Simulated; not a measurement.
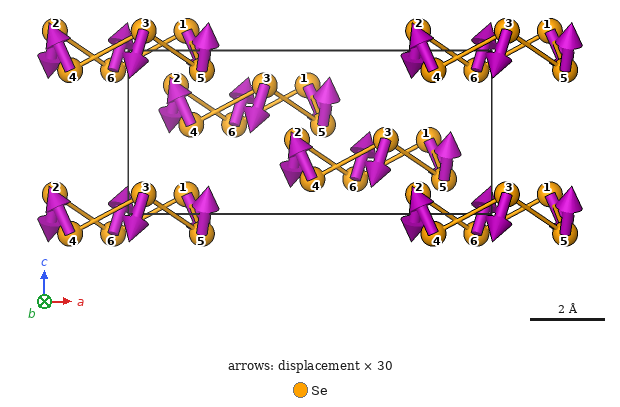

This is a relaxation of crystalline Se (set up in R-3). The starting structure is drawn; purple arrows show the displacements (the part carried along by the change of the cell is left out), magnified 30 times.

The picture is a ball-and-stick view of the conventional cell (3 times the calculation's cell), seen along the b axis. Lengths and directions refer to the drawn axes.

Phase: rhombohedral Se6.

Level of theory: DFT, r2SCAN, plane waves (500 eV) with PAW, scalar-relativistic. Settings: plane-wave cutoff 500 eV; k-point mesh 4 × 4 × 4; occupations fermi dirac; smearing width 0.05 eV; no spin polarisation; cell and atoms relaxed; force threshold 0.01 eV/Å; at most 60 steps.

Describe the change and its energy.

Over 5 accepted moves (7 points after the start) the energy falls by 6.6 meV per atom. The largest force component goes from 0.1 to 0.0013 eV/Å. The pressure goes from 1.18 to 0.00 GPa. The line search rejected the trial step at point 3 of the run, counted from 0. The SCF was repeated once at an unchanged geometry on a basis and grid sized afresh for the cell, which shifted the energy by 0.1 meV per atom at most. The largest moves relative to the cell, 0.048 Å, are those of Se1, Se2, Se3, Se4, Se5 and Se6. Se6 goes roughly along [1 1 3]. The drawn cell changes as follows: a = b 11.362 → 11.368 Å (0.0 %), c 4.429 → 4.777 Å (+7.9 %); the volume changes by +8.0 %. Some distances before and after: Se1–Se5 2.356 → 2.366 Å. The space group stays R-3 (No. 148).

Run time: the r2SCAN relaxation behind this (6 atoms in its input) took 3.4 min of wall time on one thread of Intel Xeon Platinum 8259CL (Skylake/Cascade Lake). Launch command: `dft run input.yaml --threads 1 --pin off --max-ram 3584MiB --backend cpu --events-out ev --progress --plain --runs-dir out`. The host was shared, and the program was a development build.
